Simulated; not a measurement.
Ti15GeO32 (charge +1): single-point calculation (part 1 of 3)

Ti15GeO32 (defect cell, 48 atoms in the cell, total charge +1), computed with DFT PBE, scalar-relativistic, plane waves, PAW, spin-polarised.

The structure derives from a Materials Project entry.

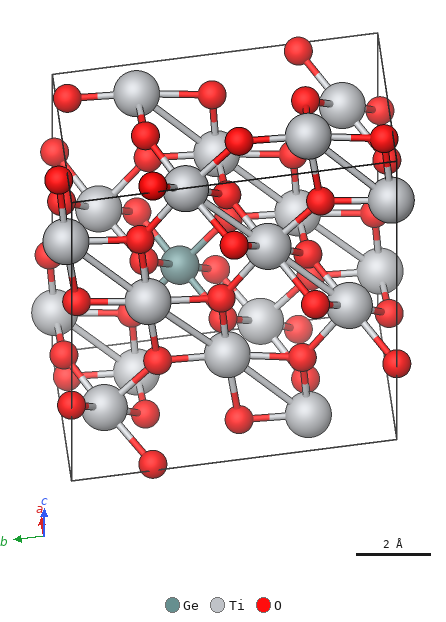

The structure as given in the input (ball-and-stick view of the cell of the calculation, seen at an oblique angle). An atom can appear more than once, as a periodic image.

### The input
```yaml
crystal:
  lattice:
    - [0.0, 0.0, 6.574804]
    - [5.94632, -6.574738, 0.0]
    - [5.94632, 6.574738, 0.0]
  atoms:
    - { symbol: Ge, position: [0.7501452711, 0.6233783752, 0.3734726708], spin: 0.2 }
    - { symbol: Ti, position: [0.248524013, 0.6347252955, 0.8813926854] }
    - { symbol: Ti, position: [0.2518230642, 0.1311194138, 0.3851150435] }
    - { symbol: Ti, position: [0.7462030855, 0.1238454705, 0.8746050516] }
    - { symbol: Ti, position: [0.2495559391, 0.8845640674, 0.131624078] }
    - { symbol: Ti, position: [0.7259794638, 0.8738736693, 0.6242149174] }
    - { symbol: Ti, position: [0.7736426506, 0.3735346637, 0.1236864917] }
    - { symbol: Ti, position: [0.2506712728, 0.3810712952, 0.6350989207] }
    - { symbol: Ti, position: [0.7505795257, 0.0075188304, 0.2601935942] }
    - { symbol: Ti, position: [0.2305277549, 0.0036251652, 0.7543957081] }
    - { symbol: Ti, position: [0.2683526075, 0.5055463745, 0.2564784625] }
    - { symbol: Ti, position: [0.7496505071, 0.5098488876, 0.7574789171] }
    - { symbol: Ti, position: [0.2638461715, 0.2565722663, 0.006441936] }
    - { symbol: Ti, position: [0.7518452997, 0.2604402315, 0.5066679651] }
    - { symbol: Ti, position: [0.7482464249, 0.7561709755, 0.010621698] }
    - { symbol: Ti, position: [0.2309718828, 0.7515943481, 0.5013817967] }
    - { symbol: O, position: [0.0536901249, 0.9969242309, 0.2470186683] }
    - { symbol: O, position: [0.5539462041, 0.9980374567, 0.748142487] }
    - { symbol: O, position: [0.5587202811, 0.5015289197, 0.2518141518], spin: 0.2 }
    - { symbol: O, position: [0.0542086994, 0.4969276113, 0.7473055621] }
    - { symbol: O, position: [0.7484714785, 0.0250381231, 0.4708261432] }
    - { symbol: O, position: [0.2490320081, 0.0247279087, 0.9700706861] }
    - { symbol: O, position: [0.2510651155, 0.5253174073, 0.4707881332] }
    - { symbol: O, position: [0.7517735488, 0.5238906578, 0.970164183] }
    - { symbol: O, position: [0.0539235739, 0.7468457168, -0.0027246395] }
    - { symbol: O, position: [0.5600796999, 0.7443961111, 0.4945832904], spin: 0.2 }
    - { symbol: O, position: [0.5570031848, 0.2477432821, -0.0022831563] }
    - { symbol: O, position: [0.0546074157, 0.2470044858, 0.4966781065] }
    - { symbol: O, position: [0.7518852498, 0.2199919629, 0.2737977164] }
    - { symbol: O, position: [0.2491376346, 0.2198124021, 0.7747789087] }
    - { symbol: O, position: [0.2509460185, 0.7205176012, 0.2754549958] }
    - { symbol: O, position: [0.7483563972, 0.7206295491, 0.7749525424] }
    - { symbol: O, position: [0.2514290832, 0.2757008372, 0.2201971576] }
    - { symbol: O, position: [0.7504138271, 0.2745934862, 0.7187139773] }
    - { symbol: O, position: [0.7499903431, 0.7716311156, 0.2231940726], spin: 0.2 }
    - { symbol: O, position: [0.2487888411, 0.774979479, 0.7197967525] }
    - { symbol: O, position: [0.2513277867, 0.4700955513, 0.0257389219] }
    - { symbol: O, position: [0.7508678595, 0.4731640892, 0.5218010732], spin: 0.2 }
    - { symbol: O, position: [0.7497110859, 0.9686957905, 0.0246535368] }
    - { symbol: O, position: [0.2493003095, 0.9696652767, 0.5250091058] }
    - { symbol: O, position: [0.9432522821, 0.7436541194, 0.4935960014], spin: 0.2 }
    - { symbol: O, position: [0.4460278631, 0.7466480893, 0.9970332471] }
    - { symbol: O, position: [0.4466046948, 0.2472128026, 0.4969375772] }
    - { symbol: O, position: [0.9449389504, 0.2470563659, 0.9970657621] }
    - { symbol: O, position: [0.941486115, 0.501449027, 0.2515431288], spin: 0.2 }
    - { symbol: O, position: [0.4466269706, 0.4964309679, 0.7473722044] }
    - { symbol: O, position: [0.4461425554, -0.0026359929, 0.2467621161] }
    - { symbol: O, position: [0.9422100678, -0.0034794021, 0.7467150739] }
magnetization:
  spin_polarized: true
total_charge: 1
basis:
  ecutwfc: 420
  fft_grid_basis: typed
kpoints:
  mp_grid: { grid: [2, 2, 2] }
hamiltonian:
  xc: pbe
  pseudopotentials: { kind: paw }
scf:
  occupations: { method: gaussian, width: 0.05 }
output:
  forces: true
  stress: false
  eigenvalues: true
  bader: true
  write_density: true
  volumetric_format: npy
  populations: true
```

Command:
```bash
dft run input.yaml --threads 4 --pin off --max-ram 10240MiB --backend cpu --events-out ev --progress --plain --runs-dir out
```

### Output
```
Engine: dft, x86_64-unknown-linux-gnu
Pseudopotentials: kind: paw
Pseudopotential: Ge, paw, valence charge 14, recommended cutoff 420 eV (normal), Ge.paw
Pseudopotential: Ti, paw, valence charge 12, recommended cutoff 420 eV (normal), Ti.paw
Pseudopotential: O, paw, valence charge 6, recommended cutoff 420 eV (normal), O.paw
Functional definition: PBE
  parameter kappa = 0.804
  parameter beta = 0.06672455060314922
  exchange = pbe_x(kappa = kappa, mu = beta*pi^2/3)
  correlation = pbe_c(beta = beta)
Crystal: 48 atoms, lattice volume = 514.090 Å³
Basis set: ecut = 420 eV, 10071 PW (Γ), exchange–correlation on 90×120×120 points (8 copies of the dense FFT grid, shifted against one another)
Bands: 242, of which v1, the nominal top of the filled ones, is band 193 counted from 1 (192 counted from 0)
Symmetry: 1 space group operations
Space group: P1 (ITA 1), of the structure as read, at distance tolerance 8.0e-5 Å
Magnetic group: BNS 1.1 (UNI 1), of the structure as read, at distance tolerance 8.0e-5 Å
k-points: 8
Non-local potential: Ge, projectors of the file, l = 0: 2, l = 1: 2, l = 2: 3, l = 3: 1
Non-local potential: Ti, projectors of the file, l = 0: 3, l = 1: 2, l = 2: 3, l = 3: 1
Non-local potential: O, projectors of the file, l = 0: 2, l = 1: 2, l = 2: 1
PAW form: soft (Blöchl's): semilocal exchange-correlation on the pseudo side does not see the compensation charge
PAW one-centre angular grid: Ge, 590 points (default); XC on 64 Gauss nodes
PAW one-centre angular grid: Ti, 590 points (default); XC on 64 Gauss nodes
PAW one-centre angular grid: O, 110 points (default); XC on 64 Gauss nodes
Initial density: superposition of atomic densities (chi_scale 0.1, normalization cell, long waves kept (reshape's long-wave potential 0.13 eV rms))
Starting moments: Σ|m| = 1.4 μB on 7 of 48 sites
Initial wavefunctions: pseudopotential atomic-orbital guess
Functional: x = pbe(κ = 0.804, μ = 0.2195149727645171), c = pbe(β = 0.06672455060314922)
SCF iter   1: F=—  HF=-60015.618182 eV  |F-HF|=—  |Δ(HF+E_count)|=         —  Δρ=3.74e-2 (↑3.70e-2 ↓3.74e-2)  dr2=4.27e1  dr2_m=8.53e-2  M=0.997 μB ∫|m|=1.204 μB  β_m=0.30  ethr=3.10e-3  ⟨swp⟩=4.9  Hψ=14385  notcnv=0  defer=15
Mixer restart at iter 1: flushing history
preconditioner: auto → Resta (q_TF=auto, 2.600 Å⁻¹)  ε∞=8.1  [insulator: Δε(μ)=0.087 eV  Ē_g=10.039 eV  σ=0.050 eV  W_gap=0.62  n_scr=156 (ndim 8)  ℏωp=26.7 eV  f_vac=0.000  D(μ)=5.28/eV (n_scr^D=22)  ε∞_Penn≈8.1]
spin=Collinear: Resta preconditioning applied to the charge; magnetization (m = ρ↑ − ρ↓) channel mixes plain (no charge-response kernel on spin).
SCF iter   2: F=—  HF=-60009.479076 eV  |F-HF|=—  |Δ(HF+E_count)|=    6.14e0  Δρ=2.30e-2 (↑2.25e-2 ↓2.30e-2)  dr2=1.47e1  dr2_m=3.83e-2  M=0.783 μB ∫|m|=0.964 μB  β_m=0.46  ethr=3.10e-3  ⟨swp⟩=2.8  Hψ=6219  notcnv=0  defer=647
preconditioner: auto → Kerker (q_TF=auto, 2.600 Å⁻¹)  [metal: Δε(μ)=0.035 eV  Ē_g=10.051 eV  σ=0.050 eV  W_gap=0.37  n_scr=156 (ndim 8)  ℏωp=26.7 eV  f_vac=0.000  D(μ)=4.85/eV (n_scr^D=18)]
spin=Collinear: Kerker preconditioning applied to the charge; magnetization (m = ρ↑ − ρ↓) channel mixes plain (no charge-response kernel on spin).
SCF iter   3: F=—  HF=-60014.707698 eV  |F-HF|=—  |Δ(HF+E_count)|=    5.23e0  Δρ=1.46e-2 (↑1.11e-2 ↓1.46e-2)  dr2=2.82e0  dr2_m=7.66e-2  M=0.156 μB ∫|m|=0.353 μB  β_m=0.63  ethr=3.10e-3  ⟨swp⟩=2.0  Hψ=6128  notcnv=0  defer=638
SCF iter   4: F=—  HF=-60017.679378 eV  |F-HF|=—  |Δ(HF+E_count)|=    2.97e0  Δρ=7.73e-3 (↑7.18e-3 ↓7.73e-3)  dr2=1.36e0  dr2_m=6.80e-3  M=0.060 μB ∫|m|=0.162 μB  β_m=0.68  ethr=7.33e-4  ⟨swp⟩=2.1  Hψ=6663  notcnv=0  defer=637
SCF iter   5: F=—  HF=-60017.691315 eV  |F-HF|=—  |Δ(HF+E_count)|=   1.19e-2  Δρ=3.60e-3 (↑3.56e-3 ↓3.60e-3)  dr2=3.90e-1  dr2_m=5.71e-4  M=0.033 μB ∫|m|=0.085 μB  β_m=0.73  ethr=3.53e-4  ⟨swp⟩=2.0  Hψ=5503  notcnv=0  defer=637
SCF iter   6: F=—  HF=-60017.674482 eV  |F-HF|=—  |Δ(HF+E_count)|=   1.68e-2  Δρ=1.99e-3 (↑1.99e-3 ↓1.98e-3)  dr2=1.63e-1  dr2_m=4.95e-5  M=0.017 μB ∫|m|=0.038 μB  β_m=0.69  ethr=1.01e-4  ⟨swp⟩=2.1  Hψ=6304  notcnv=0  defer=644
SCF iter   7: F=—  HF=-60017.680509 eV  |F-HF|=—  |Δ(HF+E_count)|=   6.03e-3  Δρ=1.06e-3 (↑1.06e-3 ↓1.06e-3)  dr2=2.40e-2  dr2_m=1.40e-5  M=0.009 μB ∫|m|=0.020 μB  β_m=0.76  ethr=4.24e-5  ⟨swp⟩=2.0  Hψ=5542  notcnv=0  defer=644
SCF iter   8: F=—  HF=-60017.685686 eV  |F-HF|=—  |Δ(HF+E_count)|=   5.18e-3  Δρ=7.44e-4 (↑7.35e-4 ↓7.44e-4)  dr2=1.30e-2  dr2_m=4.47e-6  M=0.005 μB ∫|m|=0.011 μB  β_m=0.69  ethr=6.23e-6  ⟨swp⟩=2.0  Hψ=5919  notcnv=0  defer=644
SCF iter   9: F=—  HF=-60017.684875 eV  |F-HF|=—  |Δ(HF+E_count)|=   8.11e-4  Δρ=2.10e-4 (↑2.10e-4 ↓1.99e-4)  dr2=1.20e-3  dr2_m=2.23e-6  M=0.002 μB ∫|m|=0.006 μB  β_m=0.73  ethr=3.37e-6  ⟨swp⟩=2.0  Hψ=5319  notcnv=0  defer=644
SCF iter  10: F=—  HF=-60017.685230 eV  |F-HF|=—  |Δ(HF+E_count)|=   3.55e-4  Δρ=1.22e-4 (↑1.22e-4 ↓1.17e-4)  dr2=4.65e-4  dr2_m=3.74e-7  M=0.001 μB ∫|m|=0.003 μB  β_m=0.81  ethr=3.13e-7  ⟨swp⟩=2.0  Hψ=5277  notcnv=0  defer=644
SCF iter  11: F=—  HF=-60017.685390 eV  |F-HF|=—  |Δ(HF+E_count)|=   1.60e-4  Δρ=8.72e-5 (↑8.72e-5 ↓8.58e-5)  dr2=2.46e-4  dr2_m=8.47e-8  M=0.001 μB ∫|m|=0.001 μB  β_m=0.75  ethr=1.21e-7  ⟨swp⟩=2.0  Hψ=5547  notcnv=0  defer=644
SCF iter  12: F=—  HF=-60017.685385 eV  |F-HF|=—  |Δ(HF+E_count)|=   4.22e-6  Δρ=3.54e-5 (↑3.54e-5 ↓3.47e-5)  dr2=7.01e-5  dr2_m=2.56e-8  M=0.000 μB ∫|m|=0.001 μB  β_m=0.77  ethr=6.39e-8  ⟨swp⟩=2.0  Hψ=5564  notcnv=0  defer=644
SCF iter  13: F=—  HF=-60017.682958 eV  |F-HF|=—  |Δ(HF+E_count)|=   2.43e-3  Δρ=2.84e-5 (↑2.84e-5 ↓2.83e-5)  dr2=2.41e-5  dr2_m=3.91e-9  M=0.000 μB ∫|m|=0.000 μB  β_m=0.81  ethr=1.82e-8  ⟨swp⟩=2.0  Hψ=6906  notcnv=0  defer=644
SCF iter  14: F=—  HF=-60017.682960 eV  |F-HF|=—  |Δ(HF+E_count)|=   2.46e-6  Δρ=2.30e-5 (↑2.30e-5 ↓2.29e-5)  dr2=1.14e-5  dr2_m=8.87e-10  M=-0.000 μB ∫|m|=0.000 μB  β_m=0.73  ethr=6.26e-9  ⟨swp⟩=2.0  Hψ=5774  notcnv=0  defer=644
SCF iter  15: F=—  HF=-60017.682959 eV  |F-HF|=—  |Δ(HF+E_count)|=   7.99e-7  Δρ=9.33e-6 (↑9.23e-6 ↓9.33e-6)  dr2=2.27e-6  dr2_m=1.63e-10  M=-0.000 μB ∫|m|=0.000 μB  β_m=0.70  ethr=2.97e-9  ⟨swp⟩=2.0  Hψ=5828  notcnv=0  defer=644
SCF iter  16: F=—  HF=-60017.682959 eV  |F-HF|=—  |Δ(HF+E_count)|=   4.58e-8  Δρ=4.18e-6 (↑4.18e-6 ↓4.13e-6)  dr2=4.07e-7  dr2_m=1.14e-10  M=-0.000 μB ∫|m|=0.000 μB  β_m=0.83  ethr=5.88e-10  ⟨swp⟩=2.0  Hψ=5240  notcnv=0  defer=644
SCF iter  17: F=—  HF=-60017.682960 eV  |F-HF|=—  |Δ(HF+E_count)|=   1.77e-7  Δρ=3.93e-6 (↑3.86e-6 ↓3.93e-6)  dr2=3.69e-7  dr2_m=3.40e-11  M=-0.000 μB ∫|m|=0.000 μB  β_m=0.71  ethr=1.06e-10  ⟨swp⟩=2.0  Hψ=5852  notcnv=0  defer=644
SCF iter  18: F=-60017.682960 eV  HF=-60017.682960 eV  |F-HF|=1.51e-8  |Δ(HF+E_count)|=   3.53e-8  Δρ=1.23e-6 (↑1.23e-6 ↓1.20e-6)  dr2=3.38e-8  dr2_m=2.98e-11  M=-0.000 μB ∫|m|=0.000 μB  ethr=2.60e-11  ⟨swp⟩=8.3  Hψ=17696  notcnv=0
SCF 1 converged in 18 iterations: F = -60017.682960 eV  dr2 = 3.38e-8
  greatest PAW one-centre occupation: 0.999 electrons in one spin orbital (limit 2), on the Ge atom at site 0 (counted from 0), in its partial waves of l = 2
```

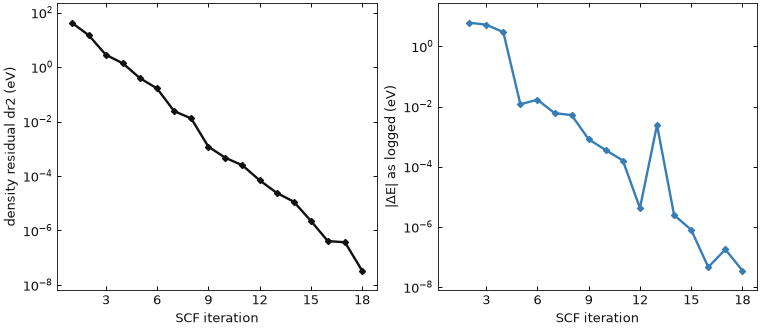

Convergence of the self-consistent field: density residual dr2 and size of the energy change against the SCF iteration. The residual falls at every step.

```
WARN: the starting moments were not kept: the SCF closed with an absolute magnetisation of 3.1e-5 μB, where they sum to 1.4 μB in size (7 sites). That is at most 0.1 of that sum. Measured as dr2_m measures the in/out step, that magnetisation stands 4.7e-11 eV from none, at or under the dr2_threshold of 1.0e-7 eV: it is no larger than a step whose dr2_m would equal this threshold. The system may hold no moment; this SCF shows only that its start led to no more than that. To try another start: raise the starting moments (crystal.atoms[].spin, magnetization.per_species, magnetization.initial_magnetization, or on a non-collinear deck that types none of these the spinor_matrix: blocks that start its atoms; where the total moment is fixed, keep their sum and leave initial_magnetization as it is; typed ones take the place of any that the run laid by itself, positive ones on a crystal's lanthanoids without a Hubbard term where scf.initial_density.shell_occupations: [] is typed) or, if the notice of its spin-set hold's release reads "site moments contracting" or "site moments show no strong build", lengthen the hold (scf.mixing.spin_hold: { on: { confirm: 4 } }). Each may lead to a state that holds a moment. A second SCF, from the converged charge density, with the starting moments and any scf.initial_density.shell_occupations laid on it anew, would have followed, and was not run: the deck does not ask for one (magnetization.retry_lost_moments is false, the default). To let it run, set magnetization.retry_lost_moments: true and run the deck again, where that key's refused combinations let it; where memory then withholds it, that run's warning says so.
SCF converged after 18 iterations
Magnetization: -0.0000 μB (192.5000 up, 192.5000 down)
Absolute magnetization: 0.0000 μB (∫|ρ↑−ρ↓|, with the PAW one-centre terms)
Spin contamination: 0.0000 ħ² per cell (⟨S²⟩ above its minimum at these occupations)
```

Timing: the run behind this (48 atoms in its input) took 4.2 min on 4 threads of AMD EPYC 7R43 (Zen 3), with a peak memory of 3.5 GiB. The host was shared, so the time is rough. The program was a development build.
